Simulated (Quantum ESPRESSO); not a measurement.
Single-point calculation of NbIr

The run: single-point calculation of NbIr (P4/mmm, 2 atoms in the cell). Method and program: Kohn-Sham DFT of a periodic cell, PBE, SG15 PBE 1.2, no spin polarisation (Quantum ESPRESSO 7.5).

The structure derives from an entry of the Crystallography Open Database.

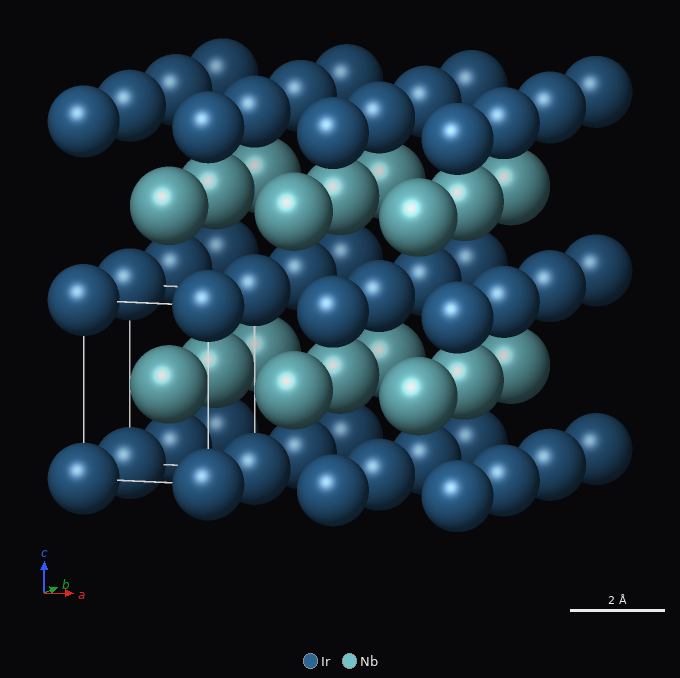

**Figure 1.** The structure as given in the input (spheres-only view of the cell of the calculation, repeated 3 × 3 × 2, seen slightly off an axis). An atom can appear more than once, as a periodic image.

## The input
```
&CONTROL
  calculation = 'scf'
  prefix = 'pwscf'
  outdir = './tmp'
  pseudo_dir = './pseudo'
  tprnfor = .true.
  tstress = .true.
  disk_io = 'nowf'
/
&SYSTEM
  ibrav = 0
  nat = 2
  ntyp = 2
  ecutwfc = 70
  nbnd = 22
  occupations = 'smearing'
  smearing = 'fd'
  degauss = 0.00367493
/
&ELECTRONS
  conv_thr = 4d-10
  electron_maxstep = 120
  mixing_beta = 0.5
/
ATOMIC_SPECIES
Ir   192.2170 Ir_ONCV_PBE-1.2.upf
Nb    92.9064 Nb_ONCV_PBE-1.2.upf
CELL_PARAMETERS angstrom
   2.8503474350    0.0000000000    0.0000000000
   0.0000000000    2.8503474350    0.0000000000
   0.0000000000    0.0000000000    3.8610000000
ATOMIC_POSITIONS crystal
Ir     0.0000000000    0.0000000000    0.0000000000
Nb     0.5000000000    0.5000000000    0.5000000000
K_POINTS automatic
4 4 4 0 0 0
```

Hardware: 2 threads of Arm Neoverse V1, 24 GiB of memory available, shared host.

Launch command:
```bash
OMP_NUM_THREADS=1 mpirun -n 2 pw.x -nk 2 -in pw.in > pw.out
```

## The program's output
```
This program is part of the open-source Quantum ESPRESSO suite
     for quantum simulation of materials; please cite
         "P. Giannozzi et al., J. Phys.:Condens. Matter 21 395502 (2009);
         "P. Giannozzi et al., J. Phys.:Condens. Matter 29 465901 (2017);
         "P. Giannozzi et al., J. Chem. Phys. 152 154105 (2020);
          URL
     in publications or presentations arising from this work. More details at

     Message from routine setup:
     using ibrav=0 with symmetry is DISCOURAGED, use correct ibrav instead

     K-points division:     npool     =       2
     Subspace diagonalization in iterative solution of the eigenvalue problem:
     a serial algorithm will be used

     G-vector sticks info
     --------------------
     sticks:   dense  smooth     PW     G-vecs:    dense   smooth      PW
     Sum         657     657    193                16807    16807    2845

     Using Slab Decomposition

     bravais-lattice index     =            0
     lattice parameter (alat)  =       5.3864  a.u.
     unit-cell volume          =     211.6859 (a.u.)^3
     number of atoms/cell      =            2
     number of atomic types    =            2
     number of electrons       =        30.00
     number of Kohn-Sham states=           22
     kinetic-energy cutoff     =      70.0000  Ry
     charge density cutoff     =     280.0000  Ry
     scf convergence threshold =      4.0E-10
     mixing beta               =       0.5000
     number of iterations used =            8  plain     mixing
     Exchange-correlation= PBE
                           (   1   4   3   4   0   0   0)

     celldm(1)=   5.386376  celldm(2)=   0.000000  celldm(3)=   0.000000
     celldm(4)=   0.000000  celldm(5)=   0.000000  celldm(6)=   0.000000

     crystal axes: (cart. coord. in units of alat)
               a(1) = (   1.000000   0.000000   0.000000 )
               a(2) = (   0.000000   1.000000   0.000000 )
               a(3) = (   0.000000   0.000000   1.354572 )

     reciprocal axes: (cart. coord. in units 2 pi/alat)
               b(1) = (  1.000000  0.000000  0.000000 )
               b(2) = (  0.000000  1.000000  0.000000 )
               b(3) = (  0.000000  0.000000  0.738241 )

     PseudoPot. # 1 for Ir read from file:
     Ir_ONCV_PBE-1.2.upf
     Pseudo is Norm-conserving, Zval = 17.0
     Generated using ONCVPSP code by D. R. Hamann
     Using radial grid of  602 points,  8 beta functions with:
                l(1) =   0
                l(2) =   0
                l(3) =   1
                l(4) =   1
                l(5) =   2
                l(6) =   2
                l(7) =   3
                l(8) =   3

     PseudoPot. # 2 for Nb read from file:
     Nb_ONCV_PBE-1.2.upf
     Pseudo is Norm-conserving, Zval = 13.0
     Generated using ONCVPSP code by D. R. Hamann
     Using radial grid of  602 points,  6 beta functions with:
                l(1) =   0
                l(2) =   0
                l(3) =   1
                l(4) =   1
                l(5) =   2
                l(6) =   2

     atomic species   valence    mass     pseudopotential
     Ir               17.00   192.21700     Ir( 1.00)
     Nb               13.00    92.90640     Nb( 1.00)

     16 Sym. Ops., with inversion, found

   Cartesian axes

     site n.     atom                  positions (alat units)
         1        Ir     tau(   1) = (   0.0000000   0.0000000   0.0000000  )
         2        Nb     tau(   2) = (   0.5000000   0.5000000   0.6772859  )

     number of k points=    18  Fermi-Dirac smearing, width (Ry)=  0.0037
                       cart. coord. in units 2pi/alat
        k(    1) = (   0.0000000   0.0000000   0.0000000), wk =   0.0312500
        k(    2) = (   0.0000000   0.0000000   0.1845602), wk =   0.0625000
        k(    3) = (   0.0000000   0.0000000  -0.3691204), wk =   0.0312500
        k(    4) = (   0.0000000   0.2500000   0.0000000), wk =   0.1250000
        k(    5) = (   0.0000000   0.2500000   0.1845602), wk =   0.2500000
        k(    6) = (   0.0000000   0.2500000  -0.3691204), wk =   0.1250000
        k(    7) = (   0.0000000  -0.5000000   0.0000000), wk =   0.0625000
        k(    8) = (   0.0000000  -0.5000000   0.1845602), wk =   0.1250000
        k(    9) = (   0.0000000  -0.5000000  -0.3691204), wk =   0.0625000
        k(   10) = (   0.2500000   0.2500000   0.0000000), wk =   0.1250000
        k(   11) = (   0.2500000   0.2500000   0.1845602), wk =   0.2500000
        k(   12) = (   0.2500000   0.2500000  -0.3691204), wk =   0.1250000
        k(   13) = (   0.2500000  -0.5000000   0.0000000), wk =   0.1250000
        k(   14) = (   0.2500000  -0.5000000   0.1845602), wk =   0.2500000
        k(   15) = (   0.2500000  -0.5000000  -0.3691204), wk =   0.1250000
        k(   16) = (  -0.5000000  -0.5000000   0.0000000), wk =   0.0312500
        k(   17) = (  -0.5000000  -0.5000000   0.1845602), wk =   0.0625000
        k(   18) = (  -0.5000000  -0.5000000  -0.3691204), wk =   0.0312500

     Dense  grid:    16807 G-vectors     FFT dimensions: (  30,  30,  40)

     Initial potential from superposition of free atoms

     starting charge      29.8518, renormalised to      30.0000
     Starting wfcs are random

     Self-consistent Calculation

     iteration #  1     ecut=    70.00 Ry     beta= 0.50
     Davidson diagonalization with overlap
     ethr =  1.00E-02,  avg # of iterations =  9.0

     Threshold (ethr) on eigenvalues was too large:
     Diagonalizing with lowered threshold

     Davidson diagonalization with overlap
     ethr =  4.01E-04,  avg # of iterations =  1.4

     total energy              =    -326.67735712 Ry
     estimated scf accuracy    <       0.11452237 Ry

     iteration #  2     ecut=    70.00 Ry     beta= 0.50
     Davidson diagonalization with overlap
     ethr =  3.82E-04,  avg # of iterations =  2.3

     total energy              =    -326.68124882 Ry
     estimated scf accuracy    <       0.11042194 Ry

     iteration #  3     ecut=    70.00 Ry     beta= 0.50
     Davidson diagonalization with overlap
     ethr =  3.68E-04,  avg # of iterations =  1.8

     total energy              =    -326.70405024 Ry
     estimated scf accuracy    <       0.02426633 Ry

     iteration #  4     ecut=    70.00 Ry     beta= 0.50
     Davidson diagonalization with overlap
     ethr =  8.09E-05,  avg # of iterations =  1.2

     total energy              =    -326.70742659 Ry
     estimated scf accuracy    <       0.00049094 Ry

     iteration #  5     ecut=    70.00 Ry     beta= 0.50
     Davidson diagonalization with overlap
     ethr =  1.64E-06,  avg # of iterations =  3.8

     total energy              =    -326.70748165 Ry
     estimated scf accuracy    <       0.00004453 Ry

     iteration #  6     ecut=    70.00 Ry     beta= 0.50
     Davidson diagonalization with overlap
     ethr =  1.48E-07,  avg # of iterations =  1.1

     total energy              =    -326.70748400 Ry
     estimated scf accuracy    <       0.00000379 Ry

     iteration #  7     ecut=    70.00 Ry     beta= 0.50
     Davidson diagonalization with overlap
     ethr =  1.26E-08,  avg # of iterations =  1.9

     total energy              =    -326.70748461 Ry
     estimated scf accuracy    <       0.00000005 Ry

     iteration #  8     ecut=    70.00 Ry     beta= 0.50
     Davidson diagonalization with overlap
     ethr =  1.79E-10,  avg # of iterations =  2.4

     total energy              =    -326.70748462 Ry
     estimated scf accuracy    <          3.3E-09 Ry

     iteration #  9     ecut=    70.00 Ry     beta= 0.50
     Davidson diagonalization with overlap
     ethr =  1.09E-11,  avg # of iterations =  2.0

     End of self-consistent calculation

          k = 0.0000 0.0000 0.0000 (  2059 PWs)   bands (ev):

   -70.3031 -32.8955 -27.0938 -26.9879 -26.9879  -9.0007  -8.4552  -8.4552
    13.3986  16.0027  16.3727  19.6370  19.6370  20.9677  21.5544  23.4286
    25.7590  26.3876  26.4199  26.4199  33.4481  33.4481

          k = 0.0000 0.0000 0.1846 (  2079 PWs)   bands (ev):

   -70.3030 -32.8997 -27.0857 -26.9874 -26.9874  -9.0541  -8.4592  -8.4592
    14.2438  16.5385  16.7024  20.0108  20.0108  20.2661  21.6628  22.0956
    24.0342  25.0024  25.0024  26.1571  35.8707  35.8707

          k = 0.0000 0.0000-0.3691 (  2092 PWs)   bands (ev):

   -70.3030 -32.9038 -27.0777 -26.9869 -26.9869  -9.1068  -8.4632  -8.4632
    15.4576  17.1819  17.3897  19.4529  19.9260  20.5519  20.5519  21.7808
    22.8902  23.7245  23.7245  25.9208  38.2158  39.6861

          k = 0.0000 0.2500 0.0000 (  2092 PWs)   bands (ev):

   -70.2975 -32.8431 -27.1100 -27.0791 -26.9770  -8.9672  -8.9639  -8.4141
    14.9404  16.8718  17.6207  18.9214  20.1512  20.7342  21.3290  21.8343
    23.8275  24.4239  25.6159  29.6003  31.7194  35.5433

          k = 0.0000 0.2500 0.1846 (  2101 PWs)   bands (ev):

   -70.2975 -32.8433 -27.1137 -27.0768 -26.9766  -9.0000  -8.9505  -8.4149
    15.3264  17.1128  18.0092  19.0522  19.8938  20.7312  21.0230  21.4028
    23.5313  24.3654  26.0924  28.1205  31.6699  35.4937

          k = 0.0000 0.2500-0.3691 (  2104 PWs)   bands (ev):

   -70.2974 -32.8436 -27.1162 -27.0758 -26.9762  -9.0225  -8.9473  -8.4156
    15.8442  17.1746  18.4938  19.3789  20.0566  20.1639  20.3135  21.2449
    24.4800  24.7289  25.3107  25.6196  33.8141  34.9106

          k = 0.0000-0.5000 0.0000 (  2134 PWs)   bands (ev):

   -70.2920 -32.7901 -27.2299 -27.0643 -26.9660  -9.4475  -8.9269  -8.3727
    16.9298  18.4259  18.4520  18.6573  20.0489  20.1086  20.3645  20.8602
    23.1178  24.6118  24.6203  28.9666  34.0341  36.7659

          k = 0.0000-0.5000 0.1846 (  2096 PWs)   bands (ev):

   -70.2920 -32.7862 -27.2366 -27.0694 -26.9658  -9.4250  -8.9322  -8.3700
    16.0885  16.9852  18.8235  19.5866  20.0442  20.6966  20.9345  21.4816
    24.4279  24.4594  25.4833  28.0395  31.7337  34.2680

          k = 0.0000-0.5000-0.3691 (  2092 PWs)   bands (ev):

   -70.2919 -32.7823 -27.2433 -27.0744 -26.9655  -9.4026  -8.9375  -8.3673
    15.5154  16.4264  19.2199  19.2954  19.5453  21.4919  22.3758  23.2027
    23.5048  25.4986  26.2956  26.4306  30.6630  33.5240

          k = 0.2500 0.2500 0.0000 (  2088 PWs)   bands (ev):

   -70.2920 -32.7887 -27.1022 -27.0993 -27.0654  -8.9256  -8.9140  -8.8822
    16.0548  17.3643  17.9081  18.5893  18.9446  19.9023  22.6020  22.9523
    23.2778  24.1841  26.2316  31.5604  32.3869  32.6871

          k = 0.2500 0.2500 0.1846 (  2100 PWs)   bands (ev):

   -70.2920 -32.7875 -27.1028 -27.1014 -27.0664  -8.9387  -8.9119  -8.8891
    16.6611  17.9191  18.1490  18.4817  18.6908  19.3774  22.0467  22.9307
    23.6129  24.7593  25.3098  29.5261  33.3488  33.7069

          k = 0.2500 0.2500-0.3691 (  2090 PWs)   bands (ev):

   -70.2920 -32.7864 -27.1058 -27.1006 -27.0679  -8.9605  -8.9007  -8.8959
    17.3780  17.9816  18.3930  18.6625  18.8511  20.0732  20.1454  23.2187
    23.2963  23.4073  27.5353  27.6513  33.0274  35.7653

          k = 0.2500-0.5000 0.0000 (  2092 PWs)   bands (ev):

   -70.2865 -32.7336 -27.2224 -27.0915 -27.0516  -9.3649  -8.8635  -8.8400
    16.9051  16.9479  17.4169  17.6564  19.2482  21.6581  23.5560  23.5879
    23.9970  25.3659  25.4576  28.6469  33.9290  35.3947

          k = 0.2500-0.5000 0.1846 (  2088 PWs)   bands (ev):

   -70.2865 -32.7310 -27.2253 -27.0909 -27.0559  -9.3589  -8.8829  -8.8423
    16.9728  17.0319  17.9866  18.3622  19.2544  21.0560  21.7198  23.2857
    23.8206  26.4023  27.6341  28.5239  30.8024  33.6104

          k = 0.2500-0.5000-0.3691 (  2088 PWs)   bands (ev):

   -70.2865 -32.7284 -27.2282 -27.0902 -27.0602  -9.3530  -8.8983  -8.8488
    17.2129  17.4626  18.0524  18.7295  20.0885  20.2127  20.8900  23.2529
    23.3556  26.1926  28.8033  29.2299  29.4137  32.8892

          k =-0.5000-0.5000 0.0000 (  2124 PWs)   bands (ev):

   -70.2811 -32.6763 -27.2151 -27.2151 -27.0389  -9.2813  -9.2813  -8.7992
    15.8985  15.9145  16.5886  16.5886  23.2355  23.9601  24.7837  24.7837
    26.1872  26.2226  26.2226  27.8952  32.4244  32.8177

          k =-0.5000-0.5000 0.1846 (  2112 PWs)   bands (ev):

   -70.2810 -32.6750 -27.2140 -27.2140 -27.0424  -9.2921  -9.2921  -8.8291
    16.4961  16.7416  17.1943  17.1943  21.9813  21.9813  22.7164  23.2392
    25.4043  27.9022  29.3190  29.3190  29.4261  33.9795

          k =-0.5000-0.5000-0.3691 (  2080 PWs)   bands (ev):

   -70.2810 -32.6737 -27.2130 -27.2130 -27.0459  -9.3028  -9.3028  -8.8586
    17.2061  18.3182  18.4455  18.4455  19.7816  19.7816  20.5986  23.2430
    24.4419  27.9093  28.5848  32.1756  32.1760  32.8313

     the Fermi energy is    21.9881 ev

!    total energy              =    -326.70748462 Ry
     estimated scf accuracy    <          1.3E-10 Ry
     smearing contrib. (-TS)   =      -0.00102514 Ry
     internal energy E=F+TS    =    -326.70645948 Ry

     The total energy is F=E-TS. E is the sum of the following terms:
     one-electron contribution =     -62.94344882 Ry
     hartree contribution      =      48.39812617 Ry
     xc contribution           =     -34.91748030 Ry
     ewald contribution        =    -277.24365653 Ry

     convergence has been achieved in   9 iterations

     Forces acting on atoms (cartesian axes, Ry/au):

     atom    1 type  1   force =     0.00000000    0.00000000    0.00000000
     atom    2 type  2   force =     0.00000000    0.00000000    0.00000000

     Total force =     0.000000     Total SCF correction =     0.000000

     Computing stress (Cartesian axis) and pressure

          total   stress  (Ry/bohr**3)                   (kbar)     P=       57.17
   0.00028168   0.00000000   0.00000000           41.44        0.00        0.00
   0.00000000   0.00028168   0.00000000            0.00       41.44        0.00
   0.00000000   0.00000000   0.00060251            0.00        0.00       88.63

=------------------------------------------------------------------------------=
   JOB DONE.
=------------------------------------------------------------------------------=
```

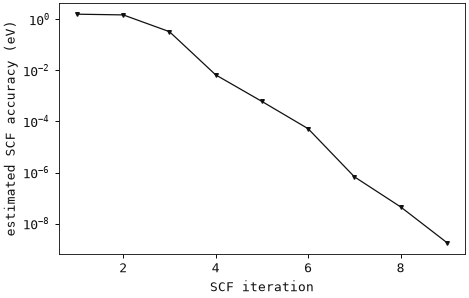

**Figure 2.** Convergence of the self-consistent field: estimated SCF accuracy against the iteration. The field takes 9 iterations in all.

## Results in brief

| quantity | value |
| --- | --- |
| outcome | converged |
| space group (tolerance 0.01 Å) | P4/mmm (123) |
| electrons treated | 30 |
| free energy | −4445.0818 eV |
| Fermi energy | 21.988 eV |
| gap on the k-point mesh | none (metallic) |
| pressure | 5.72 GPa |
| largest force (length of the vector) | under 0.001 eV/Å |
| wall time | 6.5 s (CPU time 13 s) |
| peak memory | 0.12 GiB |

## Notes

Points of doubt noted for this run: coarse mesh. Spin–orbit coupling is left out, which matters for Ir. The k-point mesh is coarse for a cell of this size, so the results may not be converged.
